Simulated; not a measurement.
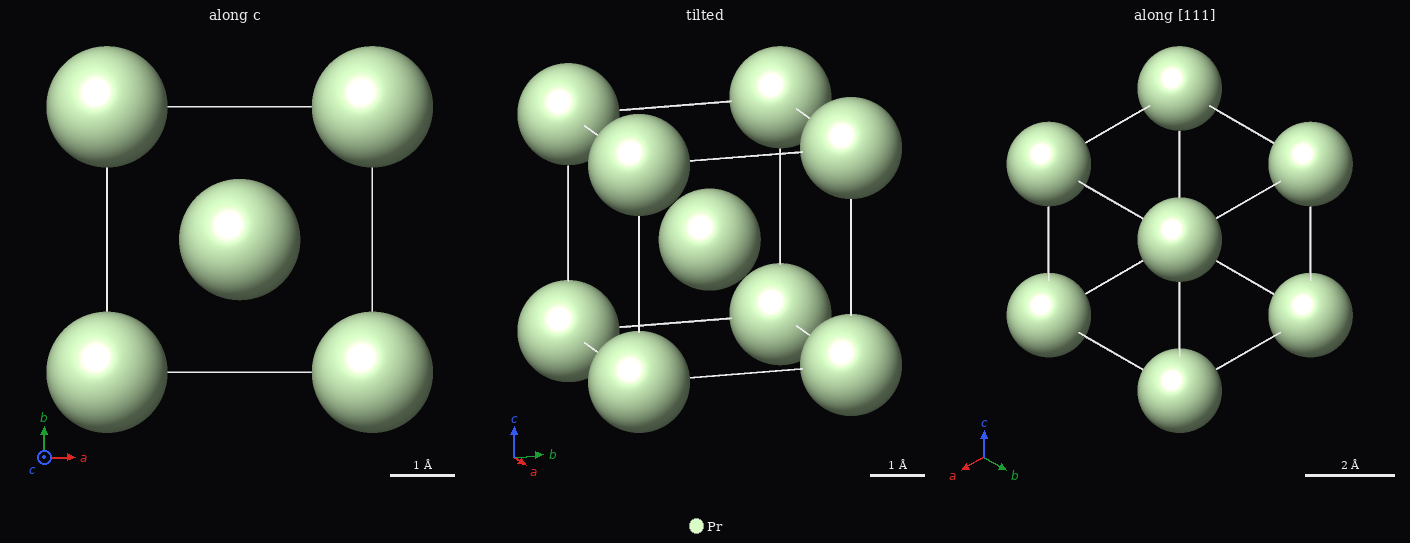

The figure gives a spheres-only picture of the atoms, viewed along the c axis, slightly off an axis and along [111]. One conventional unit cell is framed, with atoms on its boundary repeated.

Unit-cell dimensions: a = 4.19 Å, b = 4.19 Å, c = 4.19 Å, α = 90.00°, β = 90.00°, γ = 90.00°.

### How many atoms count towards one cell?

2 (praseodymium), counting shared atoms by their share.

### Give the crystal system and centring.

Body-centred cubic.

### Identify the space group.

Im-3m (No. 229), with Pr on 2a.

### Which textbook structure type do you recognise?

Body-centred cubic (W type).

The cell started as a structure listed in the Materials Project. Earlier steps of the study may have refined or changed the cell and positions. An electronic-structure calculation with the program was run on it.

Run time: the run behind this needed 37 s of wall time on one thread (processor not recorded). The program was a development build.
